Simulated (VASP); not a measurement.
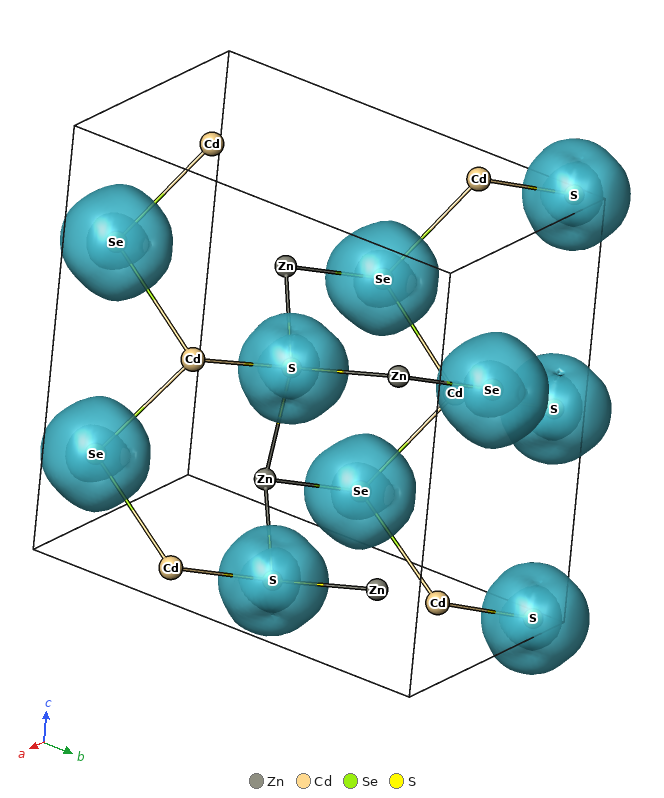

Figure. ZnCdSeS. Isosurface of the ELF at 0.8 (cyan), seen slightly off an axis. Core shells and regions of very low density are left out. Sticks mark near contacts.

Space group P1; a structure from a database of computed crystals, not necessarily the ambient phase; changed on purpose from its base cell (dynamics (nve) at 200 K, volume × 1.0, from the last frame before); not relaxed (largest force 0.7 eV/Å); computed pressure about −3 GPa in this cell.

All numbers below come from VASP 6.6.1, Kohn-Sham DFT of a periodic cell, PBEsol, VASP PAW PBE potentials, recommended.

What do the ELF domains correspond to?

Answer. The surface consists of four regions wrapped around S (the valence shell of each) and four regions wrapped around Se (the valence shell of each), counted in one cell of 16 atoms. Any copies at cell faces, edges or corners count once.

Values along the shortest contacts:
Zn–S (2.39 Å): the ELF peaks at about 0.90 in the valence shell of S, 0.8 Å from its nucleus, and is about 0.55 at the midpoint. Zn–Se (2.42 Å): the ELF is about 0.60 at the midpoint.

Does the calculation make it a metal, or give it a gap?

Answer. It is gapped, with a Kohn–Sham gap of 2.0 eV on the k-point mesh, an upper bound to the gap of this method.

Timing: the PBEsol single point behind this (16 atoms in its input) needed 6.8 min (wall time) on one MPI rank of AMD EPYC 7R13 (Zen 3). Command: `mpirun -np 1 vasp_std > vasp.out`. The host was shared with other jobs, which can slow a run.
